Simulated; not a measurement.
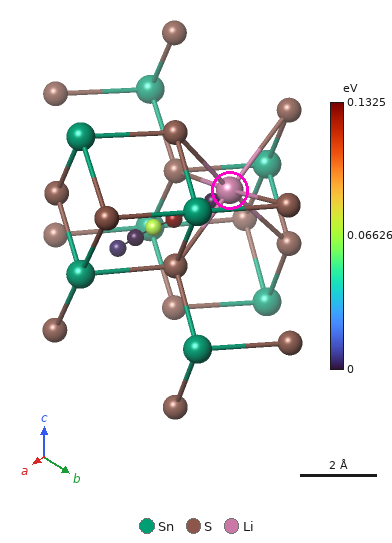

NEB run on a defect cell of composition LiSn4S8 (13 atoms in the cell). Images are numbered from 0 (start) to 6 (end). The start is drawn whole; smaller spheres mark the moving atoms (Li) in the later images, joined by lines and coloured by the energy of the image relative to the start. Style: ball-and-stick. Shown: the atoms within 5.4 Å of the middle of the path, slightly off an axis. The moving atom is ringed, with any periodic copies. Bonds to atoms that aren't drawn are left out.

The calculation used DFT PBE, scalar-relativistic, plane waves, PAW.

Input
```yaml
crystal:
  lattice:
    - [0.0, 0.0, -6.8276762004]
    - [7.406249828, 0.0, 0.0]
    - [-3.703124914, -6.4140004978, 0.0]
  atoms:
    - { symbol: Sn, position: [0.0001770896, 0.0002789767, 0.4998441212] }
    - { symbol: Sn, position: [4.83164e-05, 0.4993628907, 0.4996087936] }
    - { symbol: Sn, position: [-4.83164e-05, 2.07509e-05, 0.0001558788] }
    - { symbol: Sn, position: [-0.0002771019, 0.4999792491, 0.0003951331] }
    - { symbol: S, position: [0.7781595776, 0.8385796034, 0.1621269905] }
    - { symbol: S, position: [0.7781931592, 0.3229844333, 0.1615671886] }
    - { symbol: S, position: [0.7779259601, 0.8383913993, 0.6762410849] }
    - { symbol: S, position: [0.7840305338, 0.3322472426, 0.6659352518] }
    - { symbol: S, position: [0.2220302754, 0.1611925317, 0.3235779191] }
    - { symbol: S, position: [0.215926407, 0.6680183986, 0.3346961013] }
    - { symbol: S, position: [0.2217914161, 0.1606769859, 0.8374529612] }
    - { symbol: S, position: [0.2217757365, 0.6769631235, 0.8381498877] }
    - { symbol: Li, position: [0.4994890226, -0.0101969899, -0.0136562126] }
basis:
  ecutwfc: 420
  xc_grid: 2
kpoints:
  mp_grid: { grid: [2, 2, 2], shift: [0.0, 0.0, 0.0] }
hamiltonian:
  xc: pbe
scf:
  occupations: { method: gaussian, width: 0.02 }
output:
  forces: true
neb:
  images: 5
  f_tol: 0.05
  max_iterations: 70
  order_check: false
  final_atoms:
    - { symbol: Sn, position: [0.0002771019, 2.07509e-05, 0.4996048669] }
    - { symbol: Sn, position: [4.83164e-05, 0.4999792491, 0.4998441212] }
    - { symbol: Sn, position: [-4.83164e-05, 0.0006371093, 0.0003912064] }
    - { symbol: Sn, position: [-0.0001770896, 0.4997210233, 0.0001558788] }
    - { symbol: S, position: [0.784073593, 0.8319816014, 0.1653038987] }
    - { symbol: S, position: [0.7779697246, 0.3388074683, 0.1764220809] }
    - { symbol: S, position: [0.7782242635, 0.8230368765, 0.6618501123] }
    - { symbol: S, position: [0.7782085839, 0.3393230141, 0.6625470388] }
    - { symbol: S, position: [0.2218068408, 0.1770155667, 0.3384328114] }
    - { symbol: S, position: [0.2218404224, 0.6614203966, 0.3378730095] }
    - { symbol: S, position: [0.2159694662, 0.1677527574, 0.8340647482] }
    - { symbol: S, position: [0.2220740399, 0.6616086007, 0.8237589151] }
    - { symbol: Li, position: [0.5005109774, -0.4898030101, -0.4863437874] }
```

Run as
```bash
dft run input.yaml --threads 4 --pin off --max-ram 10240MiB --backend cpu --events-out ev --progress --plain --runs-dir out
```

**What moves, how far, and at what cost in energy?**

The Li atom travels furthest, 3.53 Å from end to end, along [0 −1 −1], on a straight line. At the highest image its nearest neighbour (S) is 2.26 Å away, against 2.75 Å at the start, and the surrounding atoms stand up to 0.10 Å off the mean of their end positions. The barrier is about 0.133 eV in both directions, with image 3 at the top; the ends have the same energy. The band is converged.

Limits of the set-up: the cell has an odd number of electrons but was run without spin polarisation; the k-point mesh is coarse for a cell with partly filled bands; the periodic images lie only 6.8 Å apart, so the values are limited by the cell's size.

Cost: 2.5 min on 4 threads of Arm Neoverse V1, with other jobs on the host, peak memory 1.6 GiB.
